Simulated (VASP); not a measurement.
## SiC: 7 runs along one coordinate

System: SiC (F-43m, 2 atoms in the cell).
Method: Kohn-Sham DFT of a periodic cell, PBEsol, VASP PAW PBE potentials, recommended, no spin polarisation (VASP 6.6.1).

The 7 runs differ only in the geometry, by an even scaling of the cell at fixed fractional positions. The structure derives from an entry of the Crystallography Open Database.

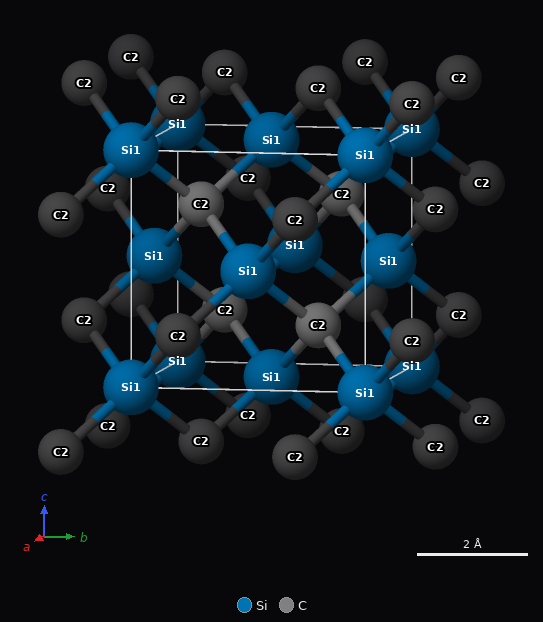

Figure 1. The structure of run 4 (ball-and-stick view of the cell 4 times as large as that of the calculation, set on its symmetry axes, seen slightly off an axis; neighbours outside the cell are drawn fainter; atoms are numbered from 1 in the order of the input).

**INCAR of run 4**
```
PREC     = Accurate       # precision mode
ENCUT    = 520            # plane-wave cutoff, eV
EDIFF    = 1E-7           # SCF threshold, eV
ISMEAR   = -1             # smearing method
SIGMA    = 0.05           # smearing width, eV
LREAL    = False          # projectors in reciprocal space
LASPH    = True           # aspherical terms in the spheres
NELM     = 100            # most SCF steps
ALGO     = Normal         # electronic algorithm
ISIF     = 2              # what is computed and relaxed
LWAVE    = False          # write WAVECAR
LCHARG   = False          # write CHGCAR
GGA      = PS             # functional
NBANDS   = 11             # bands
```

**KPOINTS of run 4**
```
Automatic mesh
0
Gamma
  10 10 10
```

**POSCAR of run 4**
```
SiC
1.0
    0.0000000000      2.1790000000      2.1790000000
    2.1790000000      0.0000000000      2.1790000000
    2.1790000000      2.1790000000      0.0000000000
Si C
1 1
Direct
    0.0000000000      0.0000000000      0.0000000000
    0.7500000000      0.7500000000      0.7500000000
```

Command:
```bash
cat potpaw_PBE.64/Si/POTCAR potpaw_PBE.64/C/POTCAR > POTCAR
mpirun -np 1 vasp_std > vasp.out
```

Run 5 differs from it as follows:
```diff
-    0.0000000000      2.1790000000      2.1790000000
-    2.1790000000      0.0000000000      2.1790000000
-    2.1790000000      2.1790000000      0.0000000000
+    0.0000000000      2.1934308841      2.1934308841
+    2.1934308841      0.0000000000      2.1934308841
+    2.1934308841      2.1934308841      0.0000000000
```

**Results, with one run withheld**

```tsv
run	volume per atom (Å³)	free energy per atom, from the lowest run given (meV)	pressure (GPa)	gap on the mesh (eV)
1	9.725	29.31	15.63	1.17
2	9.932	12.79	9.97	1.20
3	10.139	3.24	4.83	1.22
4	10.346	0.00	0.17	1.23
5	10.553	?	?	?
6	10.760	10.20	−7.89	1.27
7	10.967	22.61	−11.36	1.28
```

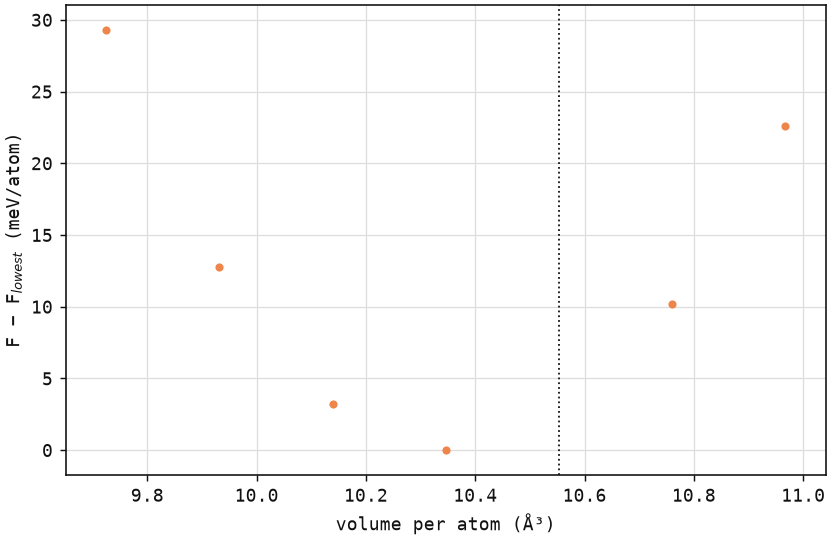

Figure 2. Free energy per atom of the runs given; the dotted line marks run 5.

Estimate the energy of run 5 from the others.

A cubic polynomial in V^(−2/3) (the Birch–Murnaghan form), fitted to the 6 runs given, misses them by under 0.01 meV per atom. With x = V^(−2/3) − 0.21129 Å⁻², it reads F = 0.23668 + 588.26 x + 3.6193e+05 x² − 1.0907e+05 x³ (meV per atom). At run 5 it gives 2.50 meV per atom, and the run itself gives 2.50. The slope of the fit gives a pressure −dF/dV of −4.01 GPa there, and the run prints −4.05 GPa. The fit has its minimum at 10.356 Å³ per atom, where V d²F/dV² gives 221 GPa: the bulk modulus at this level, since symmetry fixes the shape and the positions. The gap on the mesh goes, without turning, from 1.17 eV in run 1 to 1.28 eV in run 7; run 5 has 1.25 eV. These are gaps of this functional on this mesh, which can miss the band edges; they aren't the measured gap.

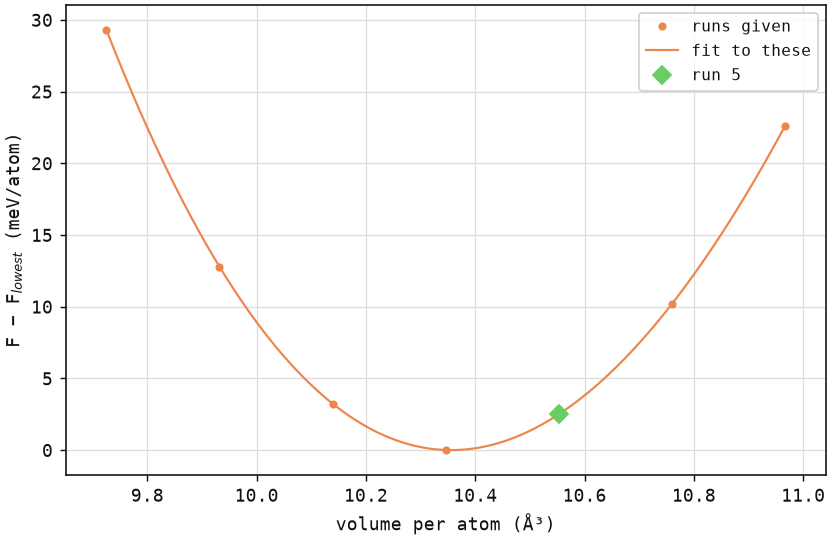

Figure 3. The fit and the withheld run.

**OSZICAR and lines of OUTCAR (run 5)**
```
N       E                     dE             d eps       ncg     rms          rms(c)
DAV:   1     0.139584964431E+01    0.13958E+01   -0.38414E+03  1098   0.606E+02
DAV:   2    -0.171207570861E+02   -0.18517E+02   -0.17732E+02  1301   0.107E+02
DAV:   3    -0.176505490605E+02   -0.52979E+00   -0.52876E+00  1291   0.147E+01
DAV:   4    -0.176525760532E+02   -0.20270E-02   -0.20268E-02  1176   0.115E+00
DAV:   5    -0.176525852481E+02   -0.91949E-05   -0.91948E-05  1265   0.713E-02    0.853E+00
DAV:   6    -0.159835561357E+02    0.16690E+01   -0.59930E+00  1163   0.108E+01    0.382E+00
DAV:   7    -0.159245493609E+02    0.59007E-01   -0.35005E-01  1229   0.335E+00    0.173E+00
DAV:   8    -0.159101807612E+02    0.14369E-01   -0.20678E-02  1187   0.912E-01    0.163E-01
DAV:   9    -0.159099444278E+02    0.23633E-03   -0.17846E-03  1255   0.221E-01    0.109E-01
DAV:  10    -0.159099919950E+02   -0.47567E-04   -0.13308E-04  1181   0.721E-02    0.254E-02
DAV:  11    -0.159099921001E+02   -0.10510E-06   -0.14534E-05  1247   0.204E-02    0.604E-03
DAV:  12    -0.159099923564E+02   -0.25635E-06   -0.85161E-07  1196   0.554E-03    0.783E-04
DAV:  13    -0.159099923846E+02   -0.28127E-07   -0.23832E-08   682   0.104E-03
   1 F= -.15909992E+02 E0= -.15909992E+02  d E =-.453560E-07
[... from OUTCAR:]
  free energy    TOTEN  =       -15.90999238 eV
  energy without entropy =      -15.90999234  energy(sigma->0) =      -15.90999236
 E-fermi :   8.4805     XC(G=0): -11.4198     alpha+bet :-16.1125
  free  energy   TOTEN  =       -15.9099923846 eV
  energy  without entropy=      -15.9099923392  energy(sigma->0) =      -15.90999236
```

Wall-clock times with 2 atoms in the input: PBEsol equation of state (6 runs), 4.5 s each; PBEsol single point, 4.5 s. They ran on one MPI rank of AMD EPYC 9R45 (Zen 5). The times give a sense of scale, and aren't a controlled comparison. The hosts were shared with other jobs.
